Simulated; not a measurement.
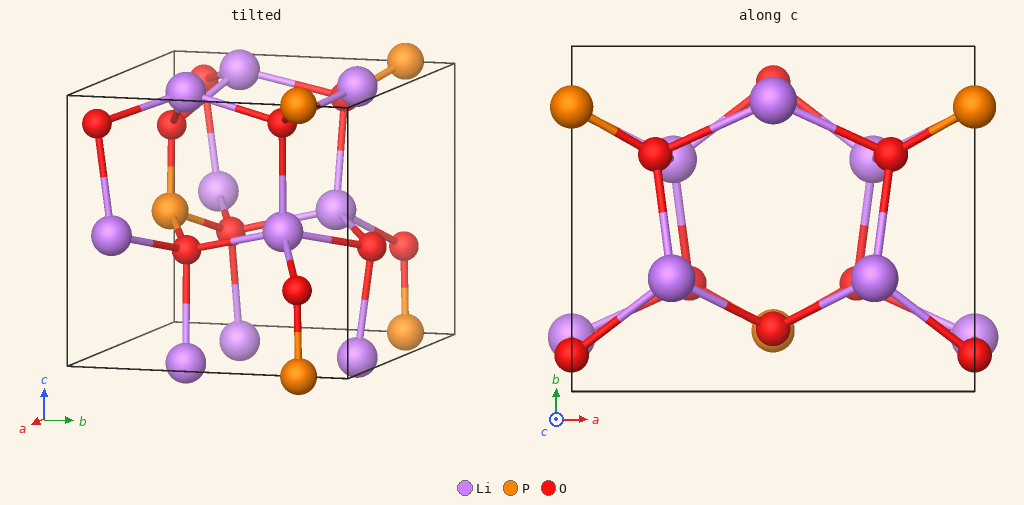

Crystal structure, ball-and-stick style, seen slightly off an axis and along the c axis. The parallelepiped is the conventional unit cell. Cell: a = 6.17 Å, b = 5.29 Å, c = 4.90 Å, α = 90.00°, β = 90.00°, γ = 90.00°.

The picture shows a structure as deposited in the Crystallography Open Database, scaled to 102.8 % of the listed volume; the geometry isn't optimised. It was run through an electronic-structure code as a DFT input.

Caption:

Its composition is Li₃PO₄. The symmetry is that of Pmn2_1 (No. 31), on a primitive orthorhombic lattice. One cell contains 6 Li, 2 P, 8 O, 16 atoms in all. The coordination shell of Li holds four O in a distorted tetrahedral arrangement at about 1.9 to 2.0 Å. The P atoms are each bonded to four O in a tetrahedral arrangement at about 1.6 Å. Each O atom is coordinated by three Li and one P in a distorted tetrahedral arrangement (about 1.9 to 2.0 Å to Li, 1.6 Å to P). With all bonds counted the structure is a three-dimensional framework. Leaving out the bonds to Li, what remains is separate PO4 groups.

Electronic-structure method: unnamed code, DFT, PAW plane waves, PBE. Parameters: a cutoff energy of 420 eV, 4×5×5 k-points, Fermi-Dirac smearing of 0.1 eV, no spin polarisation.

What does the calculation say: metal or gapped?

An insulator at this level, with a gap of 5.91 eV on the k-mesh.

How are the electrons shared out in a Bader analysis?

Li +0.89 e; P +3.73 e; O -1.60 e.

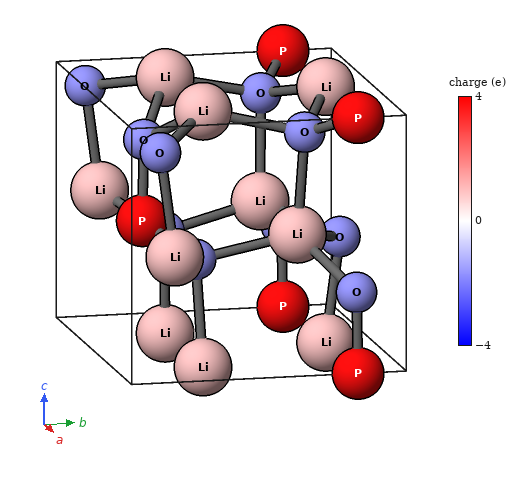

The atoms coloured by those charges. The run's cell of 16 atoms is drawn.

Can this geometry be taken as optimised?

No. The largest force is 0.24 eV/Å. The pressure is 0.2 GPa. The stress isn't hydrostatic: its largest component is 0.5 GPa in size.

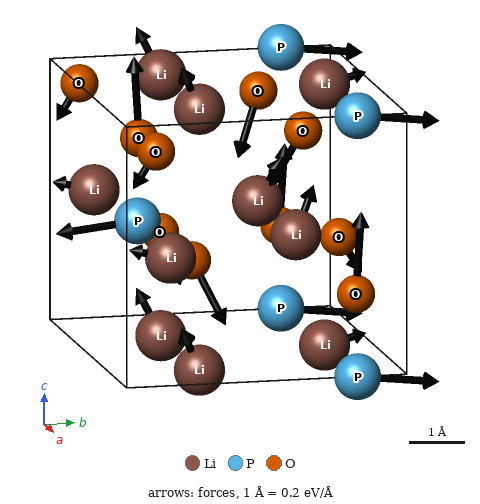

The forces as arrows. The run's cell of 16 atoms is drawn.

The run behind this (16 atoms in its input) needed 7 min of wall time on one thread (processor not recorded). The program was a development build.
